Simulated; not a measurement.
# KCu4Se3: a trial structure relaxed, part 2 of 3

Where does KCu4Se3 go from the start given, structure reported for this formula (P4/mmm, No. 123)?

DFT PBE, scalar-relativistic, plane waves, PAW.

### Step 3. Relaxing cell and atoms

input.yaml

```yaml
crystal:
  lattice:
    - [4.0188, 0.0, 0.0]
    - [0.0, 4.0188, 0.0]
    - [0.0, 0.0, 9.72]
  atoms:
    - { symbol: K, position: [0.5, 0.5, 0.5] }
    - { symbol: Cu, position: [0.0, 0.5, 0.16146] }
    - { symbol: Cu, position: [0.5, 0.0, 0.16146] }
    - { symbol: Cu, position: [0.0, 0.5, 0.83854] }
    - { symbol: Cu, position: [0.5, 0.0, 0.83854] }
    - { symbol: Se, position: [0.5, 0.5, 0.0] }
    - { symbol: Se, position: [0.0, 0.0, 0.30109] }
    - { symbol: Se, position: [0.0, 0.0, 0.69891] }
basis:
  ecutwfc: 420
kpoints:
  mp_grid: { grid: [10, 10, 4] }
hamiltonian:
  xc: pbe
scf:
  occupations: { method: gaussian, width: 0.1 }
output:
  forces: true
  stress: true
  eigenvalues: true
relax:
  adjacent_minimum: "off"
  f_tol: 0.01
  max_steps: 80
  cell: { stress_tol: 0.05 }
```

Run with:

```console
$ dft run input.yaml --threads 1 --pin off --max-ram 2560MiB --backend cpu --events-out ev --progress --plain --runs-dir out
```

The program printed:

```text
Warning: RAYON_NUM_THREADS=1 ignored (pool sized by the plan → 1); use --threads N
Engine: dft, aarch64-unknown-linux-gnu
Pseudopotentials: kind: paw
Pseudopotential: K, paw, valence charge 9, recommended cutoff 420 eV (normal), K.paw
Pseudopotential: Cu, paw, valence charge 19, recommended cutoff 420 eV (normal), Cu.paw
Pseudopotential: Se, paw, valence charge 16, recommended cutoff 420 eV (normal), Se.paw
Functional definition: PBE
  parameter kappa = 0.804
  parameter beta = 0.06672455060314922
  exchange = pbe_x(kappa = kappa, mu = beta*pi^2/3)
  correlation = pbe_c(beta = beta)
Crystal: 8 atoms, lattice volume = 156.985 Å³
Basis set: ecut = 420 eV, 3057 PW (Γ), exchange–correlation on 54×54×144 points (8 copies of the dense FFT grid, shifted against one another)
Bands: 80, of which v1, the nominal top of the filled ones, is band 67 counted from 1 (66 counted from 0)
Symmetry: 16 space group operations
Space group: P4/mmm (ITA 123), of the structure as read, at distance tolerance 5.4e-5 Å
k-points: 63 of 400
Non-local potential: K, projectors of the file, l = 0: 3, l = 1: 2, l = 2: 2
Non-local potential: Cu, projectors of the file, l = 0: 3, l = 1: 2, l = 2: 3, l = 3: 1
Non-local potential: Se, projectors of the file, l = 0: 2, l = 1: 2, l = 2: 3, l = 3: 1
PAW form: soft (Blöchl's): semilocal exchange-correlation on the pseudo side does not see the compensation charge
PAW one-centre angular grid: K, 110 points (default); XC on 64 Gauss nodes
PAW one-centre angular grid: Cu, 590 points (default); XC on 64 Gauss nodes
PAW one-centre angular grid: Se, 590 points (default); XC on 64 Gauss nodes
Initial density: superposition of atomic densities (neutral atoms: chi_scale 0, normalization atom), corrected by the library's trained network
Initial wavefunctions: pseudopotential atomic-orbital guess
Functional: x = pbe(κ = 0.804, μ = 0.2195149727645171), c = pbe(β = 0.06672455060314922)
SCF iter   1: F=—  HF=-44448.582974 eV  |F-HF|=—  |Δ(HF+E_count)|=         —  Δρ=2.05e-3  dr2=9.45e-3  ethr=1.77e-3  ⟨swp⟩=5.9  Hψ=18084  notcnv=0  defer=39
preconditioner: auto → LDOS  [metal: Δε(μ)=0.018 eV  Ē_g=9.644 eV  σ=0.100 eV  W_gap=0.10  n_scr=56 (ndim 8)  ℏωp=24.6 eV  f_vac=0.125  D(μ)=3.14/eV (n_scr^D=16)  β→1.0]
SCF iter   2: F=—  HF=-44448.581639 eV  |F-HF|=—  |Δ(HF+E_count)|=   1.34e-3  Δρ=1.27e-3  dr2=2.05e-3  ethr=7.10e-6  ⟨swp⟩=2.0  Hψ=8219  notcnv=0  defer=68
SCF iter   3: F=—  HF=-44448.581382 eV  |F-HF|=—  |Δ(HF+E_count)|=   2.57e-4  Δρ=7.62e-4  dr2=5.89e-4  ethr=1.54e-6  ⟨swp⟩=2.0  Hψ=8548  notcnv=0  defer=68
SCF iter   4: F=—  HF=-44448.581177 eV  |F-HF|=—  |Δ(HF+E_count)|=   2.05e-4  Δρ=2.63e-4  dr2=1.15e-4  ethr=4.43e-7  ⟨swp⟩=2.0  Hψ=8546  notcnv=0  defer=68
SCF iter   5: F=—  HF=-44448.581145 eV  |F-HF|=—  |Δ(HF+E_count)|=   3.16e-5  Δρ=1.63e-4  dr2=3.24e-5  ethr=8.67e-8  ⟨swp⟩=2.0  Hψ=6393  notcnv=0  defer=68
SCF iter   6: F=—  HF=-44448.581173 eV  |F-HF|=—  |Δ(HF+E_count)|=   2.77e-5  Δρ=6.27e-5  dr2=4.14e-6  ethr=2.44e-8  ⟨swp⟩=2.0  Hψ=6180  notcnv=0  defer=68
SCF iter   7: F=—  HF=-44448.581172 eV  |F-HF|=—  |Δ(HF+E_count)|=   8.49e-7  Δρ=9.78e-6  dr2=1.08e-7  ethr=3.11e-9  ⟨swp⟩=2.0  Hψ=6271  notcnv=0  defer=68
SCF iter   8: F=-44448.581172 eV  HF=-44448.581172 eV  |F-HF|=5.09e-11  |Δ(HF+E_count)|=   5.79e-9  Δρ=9.21e-7  dr2=1.05e-9  ethr=7.52e-11  ⟨swp⟩=8.6  Hψ=22161  notcnv=0
SCF 1 converged in 8 iterations: F = -44448.581172 eV  dr2 = 1.05e-9
relax step   1: F+E_penalty+E_count = -44448.58117198 eV  Δ(F+E_penalty+E_count) = +0.000e0 eV  max|allowed force component| = 9.515e-2 eV/Å  Δτ_max = 0.0000 Å  P = +1.163 GPa  Ω = 156.985 Å³  (8 SCF iters, dr2 threshold 1.00e-7 eV, accepted)
Crystal: 8 atoms, lattice volume = 159.213 Å³
Basis set: ecut = 420 eV, 3113 PW (Γ), exchange–correlation on 54×54×144 points (8 copies of the dense FFT grid, shifted against one another)
Initial density: handed on by an earlier stage of this run
Initial wavefunctions: those handed on with the density
iter 1 solved again at ethr=4.38e-6 eV; its pass at ethr=3.10e-3 eV (dr2=5.82e-3 eV) is discarded
SCF iter   1: F=—  HF=-44448.592549 eV  |F-HF|=—  |Δ(HF+E_count)|=         —  Δρ=1.81e-3  dr2=5.95e-3  ethr=4.38e-6  ⟨swp⟩=1.7  Hψ=20742  notcnv=0
preconditioner: auto → LDOS  [metal: Δε(μ)=0.023 eV  Ē_g=9.599 eV  σ=0.100 eV  W_gap=0.13  n_scr=56 (ndim 8)  ℏωp=24.4 eV  f_vac=0.127  D(μ)=3.24/eV (n_scr^D=16)  β→1.0]
SCF iter   2: F=—  HF=-44448.592059 eV  |F-HF|=—  |Δ(HF+E_count)|=   4.90e-4  Δρ=1.36e-3  dr2=2.09e-3  ethr=4.38e-6  ⟨swp⟩=2.0  Hψ=7082  notcnv=0
SCF iter   3: F=—  HF=-44448.591497 eV  |F-HF|=—  |Δ(HF+E_count)|=   5.62e-4  Δρ=7.75e-4  dr2=6.35e-4  ethr=1.57e-6  ⟨swp⟩=2.0  Hψ=8984  notcnv=0
SCF iter   4: F=—  HF=-44448.591351 eV  |F-HF|=—  |Δ(HF+E_count)|=   1.46e-4  Δρ=2.94e-4  dr2=1.04e-4  ethr=4.77e-7  ⟨swp⟩=2.0  Hψ=6067  notcnv=0
SCF iter   5: F=—  HF=-44448.591333 eV  |F-HF|=—  |Δ(HF+E_count)|=   1.75e-5  Δρ=8.50e-5  dr2=8.40e-6  ethr=7.81e-8  ⟨swp⟩=2.0  Hψ=6172  notcnv=0
SCF iter   6: F=-44448.591332 eV  HF=-44448.591332 eV  |F-HF|=3.45e-7  |Δ(HF+E_count)|=   1.14e-6  Δρ=1.97e-5  dr2=4.35e-7  ethr=6.02e-10  ⟨swp⟩=3.4  Hψ=19478  notcnv=0
SCF 2 converged in 6 iterations: F = -44448.591332 eV  dr2 = 4.35e-7
relax step   2: F+E_penalty+E_count = -44448.59133168 eV  Δ(F+E_penalty+E_count) = -1.016e-2 eV  max|allowed force component| = 3.668e-2 eV/Å  Δτ_max = 0.0087 Å  P = +0.396 GPa  Ω = 159.213 Å³  energy of the carried Pulay correction = -6.676e-4 eV  (6 SCF iters, dr2 threshold 8.00e-7 eV, accepted)
Crystal: 8 atoms, lattice volume = 160.471 Å³
Basis set: ecut = 420 eV, 3153 PW (Γ), exchange–correlation on 54×54×144 points (8 copies of the dense FFT grid, shifted against one another)
iter 1 solved again at ethr=1.44e-6 eV; its pass at ethr=3.10e-3 eV (dr2=1.91e-3 eV) is discarded
SCF iter   1: F=—  HF=-44448.593626 eV  |F-HF|=—  |Δ(HF+E_count)|=         —  Δρ=9.85e-4  dr2=1.96e-3  ethr=1.44e-6  ⟨swp⟩=2.0  Hψ=21049  notcnv=0
preconditioner: auto → LDOS  [metal: Δε(μ)=0.023 eV  Ē_g=9.552 eV  σ=0.100 eV  W_gap=0.13  n_scr=56 (ndim 8)  ℏωp=24.3 eV  f_vac=0.131  D(μ)=3.25/eV (n_scr^D=18)  β→1.0]
SCF iter   2: F=—  HF=-44448.593411 eV  |F-HF|=—  |Δ(HF+E_count)|=   2.15e-4  Δρ=6.84e-4  dr2=5.21e-4  ethr=1.44e-6  ⟨swp⟩=2.0  Hψ=7104  notcnv=0
SCF iter   3: F=—  HF=-44448.593313 eV  |F-HF|=—  |Δ(HF+E_count)|=   9.76e-5  Δρ=5.62e-4  dr2=3.00e-4  ethr=3.92e-7  ⟨swp⟩=2.0  Hψ=9233  notcnv=0
SCF iter   4: F=—  HF=-44448.593251 eV  |F-HF|=—  |Δ(HF+E_count)|=   6.21e-5  Δρ=2.55e-4  dr2=6.61e-5  ethr=2.26e-7  ⟨swp⟩=2.0  Hψ=5894  notcnv=0
SCF iter   5: F=—  HF=-44448.593237 eV  |F-HF|=—  |Δ(HF+E_count)|=   1.40e-5  Δρ=7.50e-5  dr2=5.69e-6  ethr=4.97e-8  ⟨swp⟩=2.0  Hψ=6220  notcnv=0
SCF iter   6: F=-44448.593236 eV  HF=-44448.593236 eV  |F-HF|=2.24e-7  |Δ(HF+E_count)|=   1.09e-6  Δρ=1.51e-5  dr2=2.44e-7  ethr=6.02e-10  ⟨swp⟩=3.2  Hψ=19426  notcnv=0
SCF 3 converged in 6 iterations: F = -44448.593236 eV  dr2 = 2.44e-7
relax step   3: F+E_penalty+E_count = -44448.59323582 eV  Δ(F+E_penalty+E_count) = -1.904e-3 eV  max|allowed force component| = 2.995e-3 eV/Å  Δτ_max = 0.0039 Å  P = -0.017 GPa  Ω = 160.471 Å³  energy of the carried Pulay correction = -1.041e-3 eV  (6 SCF iters, dr2 threshold 8.00e-7 eV, accepted)
[... 11 lines left out ...]
relax step   4: F+E_penalty+E_count = -44448.59349070 eV  Δ(F+E_penalty+E_count) = -2.549e-4 eV  max|allowed force component| = 1.706e-3 eV/Å  Δτ_max = 0.0008 Å  P = -0.047 GPa  Ω = 160.542 Å³  energy of the carried Pulay correction = -1.062e-3 eV  (6 SCF iters, dr2 threshold 1.78e-8 eV, accepted)
[... 11 lines left out ...]
relax step   5: F+E_penalty+E_count = -44448.59366000 eV  Δ(F+E_penalty+E_count) = -1.693e-4 eV  max|allowed force component| = 2.260e-3 eV/Å  Δτ_max = 0.0017 Å  P = -0.015 GPa  Ω = 160.410 Å³  energy of the carried Pulay correction = -1.023e-3 eV  (6 SCF iters, dr2 threshold 1.35e-8 eV, accepted)
Initial wavefunctions: pseudopotential atomic-orbital guess (no wavefunctions were taken with the density)
iter 1 solved again at ethr=1.08e-7 eV; its pass at ethr=3.10e-3 eV (dr2=1.43e-4 eV) is discarded
SCF iter   1: F=—  HF=-44448.586120 eV  |F-HF|=—  |Δ(HF+E_count)|=         —  Δρ=5.28e-4  dr2=1.34e-5  ethr=1.08e-7  ⟨swp⟩=3.0  Hψ=29377  notcnv=0
preconditioner: auto → LDOS  [metal: Δε(μ)=0.014 eV  Ē_g=9.532 eV  σ=0.100 eV  W_gap=0.08  n_scr=56 (ndim 8)  ℏωp=24.4 eV  f_vac=0.131  D(μ)=3.23/eV (n_scr^D=18)  β→1.0]
SCF iter   2: F=—  HF=-44448.594603 eV  |F-HF|=—  |Δ(HF+E_count)|=   8.48e-3  Δρ=4.92e-5  dr2=5.06e-6  ethr=1.01e-8  ⟨swp⟩=2.0  Hψ=7283  notcnv=0
SCF iter   3: F=—  HF=-44448.594593 eV  |F-HF|=—  |Δ(HF+E_count)|=   9.92e-6  Δρ=3.96e-5  dr2=1.55e-6  ethr=3.81e-9  ⟨swp⟩=2.1  Hψ=8645  notcnv=0
SCF iter   4: F=—  HF=-44448.594596 eV  |F-HF|=—  |Δ(HF+E_count)|=   2.40e-6  Δρ=2.31e-5  dr2=4.73e-7  ethr=1.16e-9  ⟨swp⟩=2.0  Hψ=9044  notcnv=0
SCF iter   5: F=—  HF=-44448.594596 eV  |F-HF|=—  |Δ(HF+E_count)|=   4.55e-7  Δρ=1.25e-5  dr2=1.59e-7  ethr=3.55e-10  ⟨swp⟩=2.3  Hψ=6677  notcnv=0
SCF iter   6: F=—  HF=-44448.594596 eV  |F-HF|=—  |Δ(HF+E_count)|=   1.66e-7  Δρ=4.77e-6  dr2=2.24e-8  ethr=1.20e-10  ⟨swp⟩=2.0  Hψ=6695  notcnv=0
SCF iter   7: F=—  HF=-44448.594596 eV  |F-HF|=—  |Δ(HF+E_count)|=   8.18e-9  Δρ=1.27e-6  dr2=1.72e-9  ethr=1.69e-11  ⟨swp⟩=2.0  Hψ=6441  notcnv=0
SCF iter   8: F=-44448.594596 eV  HF=-44448.594596 eV  |F-HF|=1.89e-10  |Δ(HF+E_count)|=   3.39e-9  Δρ=2.03e-7  dr2=5.19e-11  ethr=1.00e-12  ⟨swp⟩=4.0  Hψ=19784  notcnv=0
SCF 6 converged in 8 iterations: F = -44448.594596 eV  dr2 = 5.19e-11
relax step   6: F+E_penalty+E_count = -44448.59459629 eV  Δ(F+E_penalty+E_count) = -9.363e-4 eV  max|allowed force component| = 2.193e-3 eV/Å  Δτ_max = 0.0000 Å  P = -0.021 GPa  Ω = 160.410 Å³  stress off target by 2.15e-2 GPa  SCF on the basis re-selected at this cell (its energy is not comparable with the rows above)  (8 SCF iters)
basis re-selected at this cell: Δ(F+E_penalty+E_count) = -9.363e-4 eV, ΔP = -0.006 GPa vs the last step (what re-selecting the basis moved, of the pressure what is left beyond the Pulay correction that the steps carried, after the strain that the cell walked since its last selection, with what the two solves' SCF thresholds leave and, on support functions, any second-order correction that the steps lacked; it is no measure of the basis error at this ecutwfc). This SCF's stress stands 2.15e-2 GPa from its target on what of the cell is left free (relax.cell.stress_tol is 5.00e-2 GPa) and its largest allowed force component is 2.19e-3 eV/Å (relax.f_tol is 1.00e-2 eV/Å): within both
SCF converged after 8 iterations
Free energy (F): -44448.594596 eV
Harris-Foulkes:  -44448.594596 eV  (|F-HF|=1.89e-10)
Internal energy: -44448.578436 eV  (E = F + TS)
E sigma→0 (E₀):  -44448.586516 eV
Entropy (-TS):   -0.016160 eV (-2.020 meV/atom)
Fermi energy:    9.660130 eV
--- Per-component energies (eV) ---
  E_band       = -3082.554764
  E_kinetic    = 1809.504049
  E_local      = -35063.841941  (includes V_loc(G=0)·N_el)
  E_nonlocal   = -178.636652
  E_hartree    = 16251.256816
  E_xc         = -801.552703
  E_vxc        = -915.923429  (∫ρ·V_xc dr)
  E_paw        = -13198.326391  (= ΣΔE_a)
  E_vpaw       = -1236.168247  (= ΣTr[D̂ρ^β])
  E_aug_tail   = -0.000683  (compensation charges beyond the density's cutoff)
  E_ewald      = -13266.980931
  E_smearing   = -0.016160  (= −TS)
  E_closure    = 0.000000  (closes the sum)
  Σ components = -44448.594596   (vs F -44448.594596, Δ=0.00e0)
--- Forces (eV/Å), atoms counted from 1 ---
  atom   1  K     -0.00000000     0.00000000     0.00000000
  atom   2  Cu    -0.00000000     0.00000000     0.00058496
  atom   3  Cu    -0.00000000     0.00000000     0.00058496
  atom   4  Cu     0.00000000    -0.00000000    -0.00058496
  atom   5  Cu     0.00000000     0.00000000    -0.00058496
  atom   6  Se    -0.00000000    -0.00000000     0.00000000
  atom   7  Se     0.00000000     0.00000000    -0.00219307
  atom   8  Se    -0.00000000     0.00000000     0.00219307
  max |Σ_I F_I| component: 8.67e-19 eV/Å
--- Stress (GPa, compression-positive) ---
       -0.020663       0.000000      -0.000000
        0.000000      -0.020663      -0.000000
       -0.000000      -0.000000      -0.021494
  P = ⅓ Tr σ = -0.0209 GPa (-0.209 kbar)
--- Band table (eV; the first three rows and the last of 63) ---
  k-point 0: bands = ["-102.3002", "-102.3001", "-102.2983", "-102.2982", "-59.7138", "-59.7122", "-59.7111", "-59.7096", "-59.6963", "-59.6963", "-59.6962", "-59.6962", "-59.6809", "-59.6809", "-59.6808", "-59.6808", "-38.5738", "-38.5710", "-38.5710", "-38.5696", "-38.5660", "-37.8981", "-37.8981", "-37.8955", "-37.8955", "-37.8954", "-37.8954", "-37.8941", "-37.8941", "-37.8895", "-37.8893", "-20.8418", "-4.5177", "-4.4841", "-4.2880", "-4.2880", "-3.4995", "-3.4326", "3.6468", "4.7348", "5.4754", "5.4754", "5.6137", "6.0047", "6.0047", "6.1813", "6.1813", "6.6943", "6.7303", "6.7530", "7.2981", "7.6086", "7.6086", "7.8038", "7.9070", "7.9219", "7.9408", "7.9474", "8.1698", "8.1698", "8.2741", "8.2774", "8.9925", "8.9925", "9.9098", "10.1334", "10.1334", "10.4440", "12.2375", "12.3900", "12.9625", "13.3817", "13.6908", "14.9510", "14.9510", "15.1019", "16.5004", "16.7484", "16.7907", "16.7907"]
  k-point 1: bands = ["-102.3002", "-102.3001", "-102.2983", "-102.2982", "-59.7138", "-59.7122", "-59.7111", "-59.7096", "-59.6963", "-59.6963", "-59.6961", "-59.6961", "-59.6809", "-59.6809", "-59.6808", "-59.6808", "-38.5738", "-38.5710", "-38.5710", "-38.5696", "-38.5660", "-37.8981", "-37.8981", "-37.8955", "-37.8955", "-37.8954", "-37.8954", "-37.8941", "-37.8941", "-37.8895", "-37.8893", "-20.8418", "-4.5969", "-4.3732", "-4.2880", "-4.2880", "-3.6422", "-3.3198", "3.5842", "4.8996", "5.4749", "5.4749", "5.5078", "6.0057", "6.0057", "6.1816", "6.1816", "6.6944", "6.7324", "6.7529", "7.3005", "7.6081", "7.6081", "7.8006", "7.8405", "7.9071", "7.9219", "8.1197", "8.1674", "8.1674", "8.2741", "8.2774", "8.9890", "8.9890", "9.4771", "10.1458", "10.1458", "11.0079", "12.2265", "12.4262", "12.7890", "13.0748", "14.1513", "14.7239", "14.8908", "14.8908", "16.0872", "16.6697", "16.6697", "16.9403"]
  k-point 2: bands = ["-102.3002", "-102.3001", "-102.2983", "-102.2982", "-59.7138", "-59.7122", "-59.7111", "-59.7097", "-59.6963", "-59.6963", "-59.6961", "-59.6961", "-59.6809", "-59.6809", "-59.6808", "-59.6808", "-38.5738", "-38.5710", "-38.5710", "-38.5696", "-38.5660", "-37.8981", "-37.8981", "-37.8955", "-37.8955", "-37.8954", "-37.8954", "-37.8941", "-37.8941", "-37.8895", "-37.8893", "-20.8418", "-4.6305", "-4.3009", "-4.2880", "-4.2880", "-3.7324", "-3.2664", "3.5302", "5.2010", "5.2569", "5.4744", "5.4744", "6.0066", "6.0066", "6.1819", "6.1819", "6.6944", "6.7344", "6.7529", "7.3029", "7.6076", "7.6076", "7.7974", "7.8081", "7.9072", "7.9219", "8.1650", "8.1650", "8.2483", "8.2741", "8.2774", "8.9856", "8.9856", "9.1956", "10.1583", "10.1583", "11.5560", "12.0423", "12.4777", "12.6495", "12.8953", "14.4001", "14.5867", "14.8339", "14.8339", "15.6023", "16.6036", "16.6036", "17.1366"]
  k-point 62: bands = ["-102.2992", "-102.2992", "-102.2992", "-102.2992", "-59.7124", "-59.7124", "-59.7109", "-59.7109", "-59.6998", "-59.6996", "-59.6946", "-59.6945", "-59.6829", "-59.6828", "-59.6774", "-59.6773", "-38.5734", "-38.5711", "-38.5711", "-38.5697", "-38.5659", "-37.8977", "-37.8977", "-37.8956", "-37.8956", "-37.8956", "-37.8956", "-37.8942", "-37.8942", "-37.8893", "-37.8892", "-20.8205", "-4.4386", "-4.4386", "-4.2925", "-3.7235", "-3.1623", "-3.0784", "3.7049", "3.7049", "4.8538", "4.8538", "5.1319", "5.7837", "5.7837", "6.1974", "6.9339", "6.9428", "7.0470", "7.0470", "7.0911", "7.0911", "7.2694", "7.3712", "7.5564", "7.5564", "7.6613", "7.6754", "7.6808", "7.7258", "7.7989", "7.8891", "7.8891", "8.4218", "8.4218", "8.4956", "8.4956", "11.8975", "12.5737", "12.5737", "13.5056", "13.7514", "14.6176", "15.1975", "15.1975", "16.6621", "16.6621", "17.8948", "17.8948", "18.4144"]
--- Relaxed structure (5 steps of the walk, 5 accepted, 1 SCFs on fresh bases) ---
  F+E_penalty+E_count = -44448.59459629 eV   max|allowed force component| = 2.193e-3 eV/Å   (the final SCF, on the basis selected at the relaxed cell)
  cell:  # Å, volume = 160.4101 Å³
    - [4.020825344112643, -1.183689541468487e-33, -1.9548812124252284e-33]
    - [-1.1119507813794876e-33, 4.020825344112643, 0.0]
    - [-2.776155063462018e-33, 0.0, 9.922047779779378]
  atoms:
    - { symbol: K, position: [0.49999999999999994, 0.49999999999999994, 0.5] }
    - { symbol: Cu, position: [9.99088298522864e-35, 0.49999999999999994, 0.16165363521761356] }
    - { symbol: Cu, position: [0.49999999999999994, 1.6199755928620872e-34, 0.16165363521761356] }
    - { symbol: Cu, position: [-7.917943683875637e-36, 0.49999999999999994, 0.8383463647823863] }
    - { symbol: Cu, position: [0.49999999999999994, 1.6199755928620872e-34, 0.8383463647823863] }
    - { symbol: Se, position: [0.49999999999999994, 0.49999999999999994, 5.681072286443185e-35] }
    - { symbol: Se, position: [-1.996099855259415e-34, -7.761749301637359e-35, 0.30003856611405577] }
    - { symbol: Se, position: [-1.8762923291081238e-34, -7.761749301637359e-35, 0.6999614338859443] }
```

It took 5.9 min on 1 thread of Arm Neoverse V1, shared host; peak memory 0.79 GiB.

The steps of the relaxation:

| step | energy from step 1 (eV/cell) | largest force component (eV/Å) | pressure (GPa) | volume (Å³) |
| --- | --- | --- | --- | --- |
| 1 | 0.0000 | 0.0951 | 1.16 | 156.99 |
| 2 | -0.0102 | 0.0367 | 0.40 | 159.21 |
| 3 | -0.0121 | 0.0030 | -0.02 | 160.47 |
| 4 | -0.0123 | 0.0017 | -0.05 | 160.54 |
| 5 | -0.0125 | 0.0023 | -0.02 | 160.41 |
| 6 | -0.0134 | 0.0022 | -0.02 | 160.41 |

Step 1 is the start. Step 6 repeats the geometry before it on a plane-wave basis chosen anew for that cell, so its energy need not be comparable with the rows above.

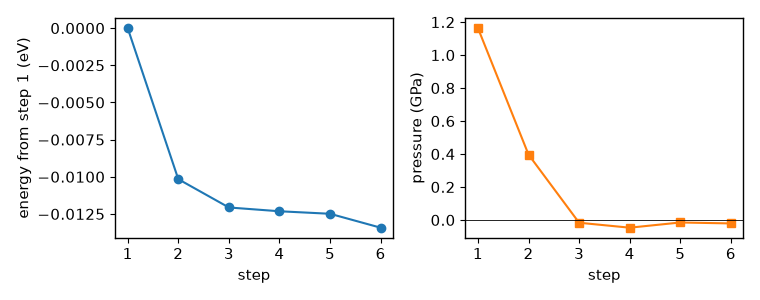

Energy and pressure along the relaxation.

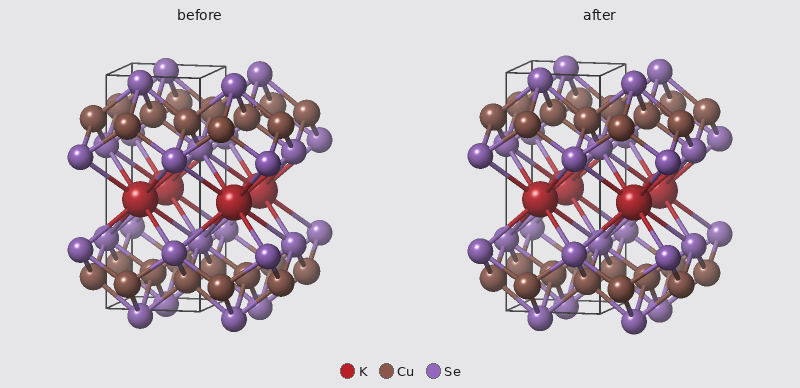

Before and after, at one scale.

|  | before | after | change |
| --- | --- | --- | --- |
| a (Å) | 4.019 | 4.021 | +0.1 % |
| b (Å) | 4.019 | 4.021 | +0.1 % |
| c (Å) | 9.720 | 9.922 | +2.1 % |
| volume (Å³/atom) | 19.62 | 20.05 | +2.2 % |
| shortest distance (Å) | 2.425 | 2.435 | +0.4 % |
| space group (0.01 Å) | P4/mmm | P4/mmm | same |

The run keeps the 16 symmetry operations of the start, so it could not have lowered the symmetry.

(Continued in part 3 of 3.)
